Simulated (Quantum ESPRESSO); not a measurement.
# HBr (P1) in Quantum ESPRESSO: a series of runs

The runs below take HBr through single point, relaxation of the atoms, with PBE, PBE+D3(BJ), BLYP+D3M(BJ).

All numbers are computed with Quantum ESPRESSO 7.5; they aren't measurements. Logs are shortened: lines on timing, memory, paths and dates and some standing lists are left out, and cuts for length are marked.

## 1. Starting point

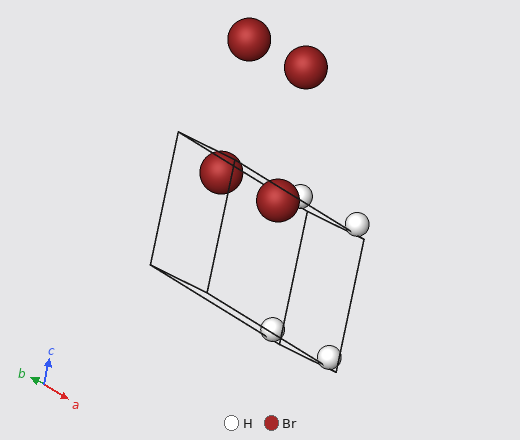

The structure, seen slightly off an axis (hydrogen white, bromine red).

## 2. Single point, PBE

Input file run.py:

```python
import numpy as np
from ase.calculators.espresso import Espresso, EspressoProfile
import spglib
from ase import Atoms
from ase.io import read

atoms = read('HBr.cif')
cell, pos, num = spglib.standardize_cell((atoms.cell[:], atoms.get_scaled_positions(), atoms.numbers), to_primitive=True, symprec=1e-4)
atoms = Atoms(numbers=num, cell=cell, scaled_positions=pos, pbc=True)

input_data = {
    'control': {'calculation': 'scf', 'prefix': 'pwscf', 'outdir': './tmp', 'tprnfor': True, 'tstress': True, 'disk_io': 'nowf'},
    'system': {'ecutwfc': 60.0, 'ecutrho': 480.0, 'nbnd': 14, 'occupations': 'smearing', 'smearing': 'fd', 'degauss': 0.00367493},
    'electrons': {'conv_thr': 8e-10, 'electron_maxstep': 120, 'mixing_beta': 0.5},
}
pseudopotentials = {'Br': 'br_pbe_v1.4.uspp.F.UPF', 'H': 'H.pbe-rrkjus_psl.1.0.0.UPF'}
profile = EspressoProfile(command='pw.x', pseudo_dir='pseudo')
dft = Espresso(profile=profile, input_data=input_data, pseudopotentials=pseudopotentials, kpts=(7, 7, 5), koffset=(0, 0, 0))
atoms.calc = dft

print(f'energy {atoms.get_potential_energy():.8f} eV')
print('forces (eV/A)')
print(np.round(atoms.get_forces(), 6))
print('stress (eV/A^3, Voigt)')
print(np.round(atoms.get_stress(), 8))
print(f'Fermi level {dft.get_fermi_level():.4f} eV')
```

Input file HBr.cif:

```cif
data_HBr
_cell_length_a 3.95814429
_cell_length_b 3.95814429
_cell_length_c 4.11150806
_cell_angle_alpha 118.29688975
_cell_angle_beta 118.29688975
_cell_angle_gamma 90.87003978
_space_group_name_H-M_alt 'P1'
_space_group_name_Hall 'P 1'
_space_group_IT_number 1
loop_
_space_group_symop_operation_xyz
'x,y,z'
loop_
_atom_site_label
_atom_site_type_symbol
_atom_site_symmetry_multiplicity
_atom_site_Wyckoff_symbol
_atom_site_fract_x
_atom_site_fract_y
_atom_site_fract_z
_atom_site_occupancy
H1 H 1 a 0.1112077100 0.9999943500 0.0748006200 1
Br1 Br 1 a 0.3887922900 0.5000056500 0.9251993800 1
```

Potentials or basis: SSSP 1.3 efficiency PBE.

The run is started by

```console
$ OMP_NUM_THREADS=1 python run.py
```

Standard output:

```text
energy -651.66899298 eV
forces (eV/A)
[[-1.420576  1.139488  0.051968]
 [ 1.420576 -1.139488 -0.051968]]
stress (eV/A^3, Voigt)
[ 0.04417348  0.06856709  0.02905326 -0.01568305  0.02174289 -0.03219795]
Fermi level -0.1145 eV
```

espresso.pwi:

```text
&CONTROL
   calculation      = 'scf'
   tstress          = .true.
   tprnfor          = .true.
   outdir           = './tmp'
   prefix           = 'pwscf'
   disk_io          = 'nowf'
   pseudo_dir       = 'pseudo'
/
&SYSTEM
   nbnd             = 14
   ecutwfc          = 60.0
   ecutrho          = 480.0
   occupations      = 'smearing'
   degauss          = 0.00367493
   smearing         = 'fd'
   ntyp             = 2
   nat              = 2
   ibrav            = 0
/
&ELECTRONS
   electron_maxstep = 120
   conv_thr         = 8e-10
   mixing_beta      = 0.5
/
&IONS
/
&CELL
/
&FCP
/
&RISM
/
ATOMIC_SPECIES
H 1.008 H.pbe-rrkjus_psl.1.0.0.UPF
Br 79.904 br_pbe_v1.4.uspp.F.UPF

K_POINTS automatic
7 7 5  0 0 0

CELL_PARAMETERS angstrom
3.95814429000000 0.00000000000000 0.00000000000000
-0.06010234386508 3.95768795241888 0.00000000000000
-1.94902096968288 -1.97884397277307 3.03150000247640

ATOMIC_POSITIONS angstrom
H 3.6637557655 0.1480411175 0.2267580797  
Br 0.2943885279 -0.1480411141 2.8047419228
```

espresso.pwo:

```text
This program is part of the open-source Quantum ESPRESSO suite
     for quantum simulation of materials; please cite
         "P. Giannozzi et al., J. Phys.:Condens. Matter 21 395502 (2009);
         "P. Giannozzi et al., J. Phys.:Condens. Matter 29 465901 (2017);
         "P. Giannozzi et al., J. Chem. Phys. 152 154105 (2020);
     in publications or presentations arising from this work. More details at

Warning: card &CELL ignored
Warning: card &FCP ignored
Warning: card &RISM ignored

     G-vector sticks info
     --------------------
     sticks:   dense  smooth     PW     G-vecs:    dense   smooth      PW
     Sum        2137    1067    345                56855    20147    3681

     Using Slab Decomposition

     bravais-lattice index     =            0
     lattice parameter (alat)  =       7.4798  a.u.
     unit-cell volume          =     320.4700 (a.u.)^3
     number of atoms/cell      =            2
     number of atomic types    =            2
     number of electrons       =         8.00
     number of Kohn-Sham states=           14
     kinetic-energy cutoff     =      60.0000  Ry
     charge density cutoff     =     480.0000  Ry
     scf convergence threshold =      8.0E-10
     mixing beta               =       0.5000
     number of iterations used =            8  plain     mixing
     Exchange-correlation=  SLA  PW   PBX  PBC
                           (   1   4   3   4   0   0   0)

     celldm(1)=   7.479809  celldm(2)=   0.000000  celldm(3)=   0.000000
     celldm(4)=   0.000000  celldm(5)=   0.000000  celldm(6)=   0.000000

     crystal axes: (cart. coord. in units of alat)
               a(1) = (   1.000000   0.000000   0.000000 )
               a(2) = (  -0.015184   0.999885   0.000000 )
               a(3) = (  -0.492408  -0.499942   0.765889 )

     reciprocal axes: (cart. coord. in units 2 pi/alat)
               b(1) = (  1.000000  0.015186  0.652836 )
               b(2) = ( -0.000000  1.000115  0.652836 )
               b(3) = (  0.000000 -0.000000  1.305672 )

     PseudoPot. # 1 for H  read from file:
     H.pbe-rrkjus_psl.1.0.0.UPF
     Pseudo is Ultrasoft, Zval =  1.0
     Generated using "atomic" code by A. Dal Corso  v.5.1
     Using radial grid of  929 points,  2 beta functions with:
                l(1) =   0
                l(2) =   0
     Q(r) pseudized with 0 coefficients

     PseudoPot. # 2 for Br read from file:
     br_pbe_v1.4.uspp.F.UPF
     Pseudo is Ultrasoft + core correction, Zval =  7.0
     Generated by new atomic code, or converted to UPF format
     Using radial grid of  879 points,  6 beta functions with:
                l(1) =   0
                l(2) =   0
                l(3) =   1
                l(4) =   1
                l(5) =   2
                l(6) =   2
     Q(r) pseudized with  8 coefficients,  rinner =    1.100   1.100   1.100
                                                       1.100   1.100

     atomic species   valence    mass     pseudopotential
     H                 1.00     1.00800     H ( 1.00)
     Br                7.00    79.90400     Br( 1.00)

     No symmetry found

   Cartesian axes

     site n.     atom                  positions (alat units)
         1        H      tau(   1) = (   0.9256246   0.0374016   0.0572890  )
         2        Br     tau(   2) = (   0.0743754  -0.0374016   0.7086002  )

     number of k points=   228  Fermi-Dirac smearing, width (Ry)=  0.0037

     Number of k-points >= 100: set verbosity='high' to print them.

     Dense  grid:    56855 G-vectors     FFT dimensions: (  54,  54,  60)

     Smooth grid:    20147 G-vectors     FFT dimensions: (  40,  40,  40)

     Initial potential from superposition of free atoms

     starting charge       8.0000, renormalised to       8.0000
     Starting wfcs are    5 randomized atomic wfcs +    9 random wfcs

     Self-consistent Calculation

     iteration #  1     ecut=    60.00 Ry     beta= 0.50
     Davidson diagonalization with overlap
     ethr =  1.00E-02,  avg # of iterations =  6.9

     Threshold (ethr) on eigenvalues was too large:
     Diagonalizing with lowered threshold

     Davidson diagonalization with overlap
     ethr =  4.33E-04,  avg # of iterations =  1.2

     total energy              =     -47.88935478 Ry
     estimated scf accuracy    <       0.03438705 Ry

     iteration #  2     ecut=    60.00 Ry     beta= 0.50
     Davidson diagonalization with overlap
     ethr =  4.30E-04,  avg # of iterations =  1.1

     total energy              =     -47.89533036 Ry
     estimated scf accuracy    <       0.00864068 Ry

     iteration #  3     ecut=    60.00 Ry     beta= 0.50
     Davidson diagonalization with overlap
     ethr =  1.08E-04,  avg # of iterations =  1.5

     total energy              =     -47.89673270 Ry
     estimated scf accuracy    <       0.00076299 Ry

     iteration #  4     ecut=    60.00 Ry     beta= 0.50
     Davidson diagonalization with overlap
     ethr =  9.54E-06,  avg # of iterations =  3.0

     total energy              =     -47.89679008 Ry
     estimated scf accuracy    <       0.00001283 Ry

     iteration #  5     ecut=    60.00 Ry     beta= 0.50
     Davidson diagonalization with overlap
     ethr =  1.60E-07,  avg # of iterations =  2.3

     total energy              =     -47.89679158 Ry
     estimated scf accuracy    <       0.00000052 Ry

     iteration #  6     ecut=    60.00 Ry     beta= 0.50
     Davidson diagonalization with overlap
     ethr =  6.53E-09,  avg # of iterations =  2.0

     total energy              =     -47.89679173 Ry
     estimated scf accuracy    <       0.00000002 Ry

     iteration #  7     ecut=    60.00 Ry     beta= 0.50
     Davidson diagonalization with overlap
     ethr =  2.66E-10,  avg # of iterations =  2.9

     total energy              =     -47.89679174 Ry
     estimated scf accuracy    <          1.3E-09 Ry

     iteration #  8     ecut=    60.00 Ry     beta= 0.50
     Davidson diagonalization with overlap
     ethr =  1.69E-11,  avg # of iterations =  2.2

     End of self-consistent calculation

     Number of k-points >= 100: set verbosity='high' to print the bands.

     the Fermi energy is    -0.1145 ev

!    total energy              =     -47.89679174 Ry
     estimated scf accuracy    <          2.2E-11 Ry
     smearing contrib. (-TS)   =      -0.00000077 Ry
     internal energy E=F+TS    =     -47.89679096 Ry

     The total energy is F=E-TS. E is the sum of the following terms:
     one-electron contribution =      -3.56005235 Ry
     hartree contribution      =       4.48563392 Ry
     xc contribution           =     -26.52333640 Ry
     ewald contribution        =     -22.29903613 Ry

     convergence has been achieved in   8 iterations

     Forces acting on atoms (cartesian axes, Ry/au):

     atom    1 type  1   force =    -0.05525162    0.04431904    0.00202123
     atom    2 type  2   force =     0.05525162   -0.04431904   -0.00202123

     Total force =     0.100210     Total SCF correction =     0.000001

     Computing stress (Cartesian axis) and pressure

          total   stress  (Ry/bohr**3)                   (kbar)     P=      -75.73
  -0.00048111   0.00035068  -0.00023681          -70.77       51.59      -34.84
   0.00035068  -0.00074679   0.00017081           51.59     -109.86       25.13
  -0.00023681   0.00017081  -0.00031643          -34.84       25.13      -46.55

=------------------------------------------------------------------------------=
   JOB DONE.
=------------------------------------------------------------------------------=
```

Wall time 1.8 min (1 thread of AMD EPYC 7R43 (Zen 3), shared host); peak memory 0.35 GiB.

Results:

- Free energy: -651.6690 eV
- Pressure: -7.6 GPa
- Largest force: 1.822 eV/Å
- Band gap on the k mesh: 0.74 eV, direct

Forces on the atoms (eV/Å):
```
H   -1.421  1.139  0.052
Br   1.421 -1.139 -0.052
```

Levels at points of the mesh, in eV from the valence-band top:
```tsv
k point	band 1	band 2	band 3	band 4	band 5	band 6	band 7	band 8	band 9
(0.00, 0.00, 0.00)	-13.43	-1.12	-0.08	0.00	0.74	9.00	10.76	11.49	11.57
```

Caveat: an odd mesh through Γ misses points on the zone boundary, where band edges often lie; forces of over 1 eV/Å show positions far from the minimum, so gaps and moduli don't describe the material at rest.

(Continued in part 2 of 2.)
